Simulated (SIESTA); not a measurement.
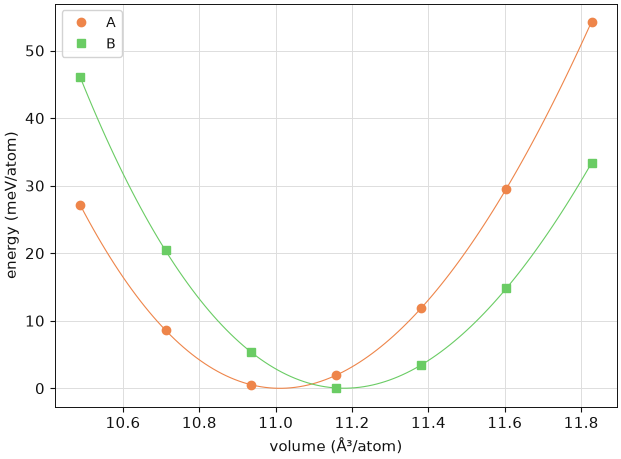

The figure compares two calculations of the energy against volume, each curve from its own zero. The first is for NbC, space group Fm-3m (No. 225).

The cell holds 2 atoms.

How it was computed, with SIESTA 5.4.2: DFT in numerical atomic orbitals with pseudopotentials, no spin polarisation; energies at scaled volumes of the given cell, shape and fractions fixed, counted from the fit's minimum, third-order Birch-Murnaghan fit. Level: LDA.

```tsv
setting	value
k mesh	10×10×10
occupations	Fermi–Dirac
smearing width	0.05 eV
potentials	PseudoDojo 0.4 standard, converted to PSML, two zetas on semicore shells
program settings	basis DZP, mesh cutoff 800 Ry
```

In the second, the level changes from LDA to PBEsol.

Which of A and B is the second calculation, and what did the change do?

B. The equilibrium volume rises from 11.01 to 11.18 Å³/atom (+1.5 %) and the bulk modulus falls from 323 to 312 GPa (−3.4 %).

For both, limits of the calculation: mulliken charges of long orbitals.

V0 and the bulk modulus come from third-order Birch–Murnaghan fits.

Timing: 16 timed runs behind this (inputs of 2 atoms) needed 67 s to 12 min of wall time each (median 1.7 min), on one thread of Arm Neoverse V1 or Intel Xeon 6975P-C (Granite Rapids). The hosts were shared, so the times are rough.
